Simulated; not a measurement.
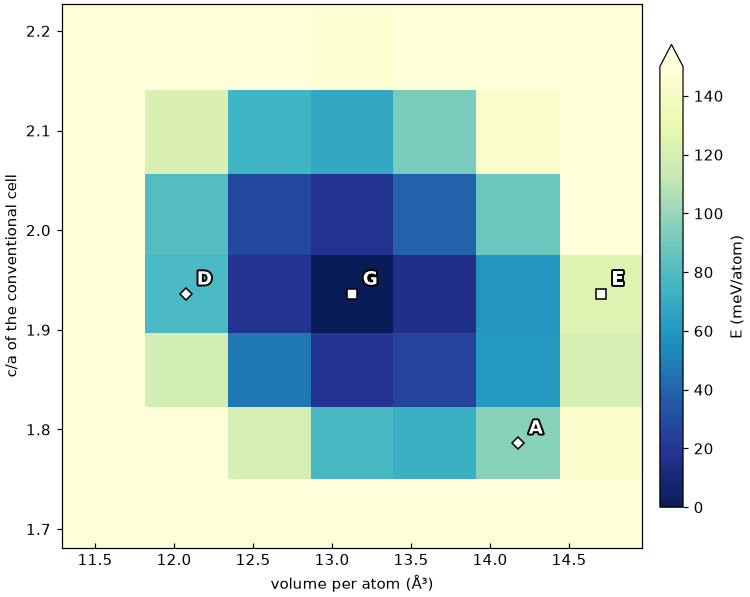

TaN (P6_3mc, No. 186; 4 atoms in the cell). The energy is mapped over volume and the cell's shape. Coordinates scanned: (1) volume per atom; (2) c/a of the conventional cell. Nothing is relaxed (fractional coordinates fixed). The scan uses a 7 × 7 grid. Points are written as (first, second). Energies are in meV/atom, from the lowest grid point. Method: DFT PBE, scalar-relativistic, plane waves, PAW. Settings: cutoff 520 eV, k-mesh 18×18×8 in the order of the run's cell vectors, gaussian smearing 0.15 eV, no spin polarisation.

Drawn: one coloured cell a grid point, one colour for all values above the top of the scale, lettered points.

Q: Is E the lowest point of the computed grid?

A: No. E lies 124 meV/atom above the lowest grid point, which is at (13.13 Å³, 1.936).

Q: What kind of point is each of A, D, G: minimum, saddle, maximum or slope?

A: A: on a slope; D: on a slope; G: minimum. (In these two coordinates alone; a stationary point may lie a little off the grid point.)

PAW datasets: the set soft_1.

Time and hardware: the run behind this (4 atoms in its input) took 19 min on 2 threads of Arm Neoverse N1. The command was `dft run input.yaml --threads 2 --pin off --max-ram 4096MiB --backend cpu --events-out ev --progress --plain --runs-dir out`. The host was shared, so the time is rough. The program was a development build.
